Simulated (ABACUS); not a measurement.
Single-point calculation at one volume of an equation of state, with input and output: Rh (part 2 of 2)

Rh (1 atom in the cell); Kohn-Sham DFT of a periodic cell, PBEsol, PseudoDojo NC SR 0.4.1 PBEsol standard, no spin polarisation (ABACUS 3.10.1); cutoff 1210.91 eV, 12×12×12 k-mesh, fermi-dirac of 0.05 eV. The structure derives from an entry of the Crystallography Open Database. It belongs to a series of runs on one base structure; here: volume scaled by 1.06.

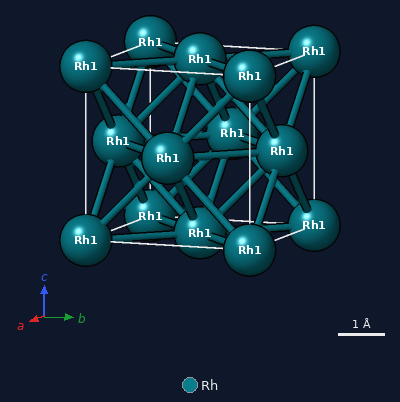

Figure 1. The structure (ball-and-stick view of the cell 4 times as large as that of the calculation, set on its symmetry axes, seen slightly off an axis; atoms are numbered from 1 in the order of the input). An atom can appear more than once, as a periodic image.

## The program's output, continued
```
----------------------------------------------------------

 PW ALGORITHM --------------- ION=   1  ELEC=   3--------------------------------

 Density error is 0.000453566234038
                          Error Threshold = 0.000342738786821
----------------------------------------------------------
     Energy           Rydberg                 eV
----------------------------------------------------------
 E_KohnSham     -234.4278952733      -3189.5551458637
 E_Harris       -234.6037026205      -3191.9471275359
 E_Fermi        1.5508056673         21.0997935661
----------------------------------------------------------

 PW ALGORITHM --------------- ION=   1  ELEC=   4--------------------------------

 Density error is 5.34500753169e-06
                          Error Threshold = 2.66803667081e-06
----------------------------------------------------------
     Energy           Rydberg                 eV
----------------------------------------------------------
 E_KohnSham     -234.4280210131      -3189.5568566414
 E_Harris       -234.4167410627      -3189.4033850431
 E_Fermi        1.5453854401         21.0260475912
----------------------------------------------------------

 PW ALGORITHM --------------- ION=   1  ELEC=   5--------------------------------

 Density error is 5.17890001047e-07
                          Error Threshold = 3.14412207747e-08
----------------------------------------------------------
     Energy           Rydberg                 eV
----------------------------------------------------------
 E_KohnSham     -234.4280217269      -3189.5568663537
 E_Harris       -234.4259574417      -3189.5287803129
 E_Fermi        1.5456980699         21.0303011384
----------------------------------------------------------

 PW ALGORITHM --------------- ION=   1  ELEC=   6--------------------------------

 Density error is 6.4768444089e-09
                          Error Threshold = 3.04641177087e-09
----------------------------------------------------------
     Energy           Rydberg                 eV
----------------------------------------------------------
 E_KohnSham     -234.4280217823      -3189.5568671069
 E_KS(sigma->0) -234.4276824949      -3189.5522508651
 E_Harris       -234.4279764667      -3189.5562505568
 E_band         -7.7466552013        -105.3986511786
 E_one_elec     -54.9110898211       -747.1037049571
 E_Hartree      39.2039071909        533.3965216593
 E_xc           -37.5452386608       -510.8291785566
 E_Ewald        -181.1749219165      -2465.0112727688
 E_entropy(-TS) -0.0006785748        -0.0092324837
 E_descf        0.0000000000         0.0000000000
 E_exx          0.0000000000         0.0000000000
 E_Fermi        1.5457754865         21.0313544450
----------------------------------------------------------

 charge density convergence is achieved
 final etot is -3189.5568671 eV
 EFERMI = 21.031354445 eV

 STATE ENERGY(eV) AND OCCUPATIONS    NSPIN == 1
 1/18 kpoint (Cartesian) = 0.0000 0.0000 0.0000 (1411 pws)
       1       -57.6818     0.00115741
       2       -25.2249     0.00115741
       3       -25.2249     0.00115741
       4       -25.2249     0.00115741
       5        13.3565     0.00115741
       6        18.1598     0.00115741
       7        18.1598     0.00115741
       8        18.1598     0.00115741
       9        20.1051     0.00115741
      10        20.1051     0.00115741
      11        37.1351        0.00000
      12        42.2464        0.00000
      13        42.2464        0.00000

 2/18 kpoint (Cartesian) = 0.021532 0.021532 0.021532 (1390 pws)
       1       -57.6758     0.00925926
       2       -25.2671     0.00925926
       3       -25.2307     0.00925926
       4       -25.2307     0.00925926
       5        13.6196     0.00925926
       6        18.0510     0.00925926
       7        18.2585     0.00925926
       8        18.2585     0.00925926
       9        20.0543     0.00925926
      10        20.0543     0.00925926
      11        37.4800        0.00000
      12        40.8531        0.00000
      13        42.6044        0.00000

 3/18 kpoint (Cartesian) = 0.043065 0.043065 0.043065 (1387 pws)
       1       -57.6594     0.00925926
       2       -25.3816     0.00925926
       3       -25.2465     0.00925926
       4       -25.2465     0.00925926
       5        14.3271     0.00925926
       6        17.8526     0.00925926
       7        18.4593     0.00925926
       8        18.4593     0.00925926
       9        20.0128     0.00925926
      10        20.0128     0.00925926
      11        37.9960        0.00000
      12        38.6376        0.00000
      13        43.5787        0.00000

 4/18 kpoint (Cartesian) = 0.064597 0.064597 0.064597 (1378 pws)
       1       -57.6370     0.00925926
       2       -25.5360     0.00925926
       3       -25.2680     0.00925926
       4       -25.2680     0.00925926
       5        15.1130     0.00925926
       6        18.0123     0.00925926
       7        18.5017     0.00925926
       8        18.5017     0.00925926
       9        20.2593     0.00925926
      10        20.2593     0.00925926
      11        35.6885        0.00000
      12        38.4737        0.00000
      13        44.6956        0.00000

 5/18 kpoint (Cartesian) = 0.086129 0.086129 0.086129 (1399 pws)
       1       -57.6145     0.00925926
       2       -25.6883     0.00925926
       3       -25.2894     0.00925926
       4       -25.2894     0.00925926
       5        15.3927     0.00925926
       6        18.3400     0.00925926
       7        18.3400     0.00925926
       8        19.1226     0.00925926
       9        20.8031     0.00916383
      10        20.8031     0.00916383
      11        32.9091        0.00000
      12        37.6693        0.00000
      13        43.8445        0.00000

 6/18 kpoint (Cartesian) = 0.10766 0.10766 0.10766 (1392 pws)
       1       -57.5979     0.00925926
       2       -25.7985     0.00925926
       3       -25.3051     0.00925926
       4       -25.3051     0.00925926
       5        15.3291     0.00925926
       6        18.1679     0.00925926
       7        18.1679     0.00925926
       8        20.7903     0.00918520
       9        21.3255    2.57479e-05
      10        21.3255    2.57479e-05
      11        30.3249    1.75309e-83
      12        36.8827        0.00000
      13        42.3832        0.00000

[... levels at 12 further k points ...]

------------------------------------------------------------------------------------------
 TOTAL-FORCE (eV/Angstrom)
------------------------------------------------------------------------------------------
                       Rh1         0.0000000000         0.0000000000         0.0000000000
------------------------------------------------------------------------------------------

----------------------------------------------------------------
 TOTAL-STRESS (KBAR)
----------------------------------------------------------------
      -173.0924125925         0.0000000000        -0.0000000000
         0.0000000000      -173.0924125925        -0.0000000000
         0.0000000000        -0.0000000000      -173.0924125925
----------------------------------------------------------------
 TOTAL-PRESSURE: -173.092413 KBAR

 --------------------------------------------
 !FINAL_ETOT_IS -3189.5568671069299853 eV
 --------------------------------------------
```

## Standard output
```
ABACUS v3.10.1

               Atomic-orbital Based Ab-initio Computation at UStc

%%%%%%%%%%%%%%%%%%%%%%%%%%%%%%%%%%%%%%%%%%%%%%%%%%%%%%%%%%%%%%%%%%%%%%%%%%%%%%%%%%%%%%%%%%%%%%%%%%%%%%%%%
 Warning: the number of valence electrons in pseudopotential > 9 for Rh: [Kr] 4d8 5s1
 Pseudopotentials with additional electrons can yield (more) accurate outcomes, but may be less efficient.
 If you're confident that your chosen pseudopotential is appropriate, you can safely ignore this warning.
%%%%%%%%%%%%%%%%%%%%%%%%%%%%%%%%%%%%%%%%%%%%%%%%%%%%%%%%%%%%%%%%%%%%%%%%%%%%%%%%%%%%%%%%%%%%%%%%%%%%%%%%%

 UNIFORM GRID DIM        : 32 * 32 * 32
 UNIFORM GRID DIM(BIG)   : 32 * 32 * 32
 ---------------------------------------------------------
 Self-consistent calculations for electrons
 ---------------------------------------------------------
 SPIN    KPOINTS         PROCESSORS  THREADS
 1       72              4           4
 ---------------------------------------------------------
 Use plane wave basis
 ---------------------------------------------------------
 ELEMENT NATOM       XC
 Rh      1
 ---------------------------------------------------------
 Initial plane wave basis and FFT box
 ---------------------------------------------------------
 -------------------------------------------
 SELF-CONSISTENT :
 -------------------------------------------
 START CHARGE      : atomic
 ITER       ETOT/eV          EDIFF/eV         DRHO
 DA1     -3.18883595e+03   0.00000000e+00   1.4577e-01
 DA2     -3.18937539e+03  -5.39436535e-01   5.8266e-02
 DA3     -3.18955515e+03  -1.79760849e-01   4.5357e-04
 DA4     -3.18955686e+03  -1.71077768e-03   5.3450e-06
 DA5     -3.18955687e+03  -9.71233548e-06   5.1789e-07
 DA6     -3.18955687e+03  -7.53183275e-07   6.4768e-09
----------------------------------------------------------------
 TOTAL-STRESS (KBAR)
----------------------------------------------------------------
      -173.0924125925         0.0000000000        -0.0000000000
         0.0000000000      -173.0924125925        -0.0000000000
         0.0000000000        -0.0000000000      -173.0924125925
----------------------------------------------------------------
 TOTAL-PRESSURE: -173.092413 KBAR
```

The run was set up as follows.

## Input file
```
INPUT_PARAMETERS
suffix              Rh
calculation         scf
basis_type          pw
pseudo_dir          ./
symmetry            1
dft_functional      pbesol
ecutwfc             89
pseudo_rcut         7
nspin               1
nbands              13
ks_solver           dav
smearing_method     fd
smearing_sigma      0.00367493
scf_thr             1e-08
scf_nmax            100
mixing_type         broyden
mixing_beta         0.7
cal_force           1
cal_stress          1
kpar                4
```

## File STRU
```
ATOMIC_SPECIES
Rh 102.9055 Rh.upf

LATTICE_CONSTANT
1.8897261246

LATTICE_VECTORS
0.0000000000 1.9350721950 1.9350721950
1.9350721950 0.0000000000 1.9350721950
1.9350721950 1.9350721950 0.0000000000

ATOMIC_POSITIONS
Direct

Rh
0.0
1
0.0000000000 0.0000000000 0.0000000000 1 1 1
```

## File KPT
```
K_POINTS
0
Gamma
12 12 12 0 0 0
```

Launch command:
```bash
OMP_NUM_THREADS=1 mpirun -np 4 abacus > log
```

## Results in brief

```tsv
quantity	value
outcome	converged
space group (tolerance 0.01 Å)	Fm-3m (225)
electrons treated	17
free energy	−3189.5569 eV
Fermi energy	21.031 eV
gap on the k-point mesh	none (metallic)
pressure	−17.31 GPa
largest force (length of the vector)	under 0.001 eV/Å
hardware	4 threads of Intel Xeon (Sapphire Rapids), 32 GiB of memory available, shared host
```

## Remarks

The cell is under a tension of 17.3 GPa at this level, so it is not at its volume of zero pressure.
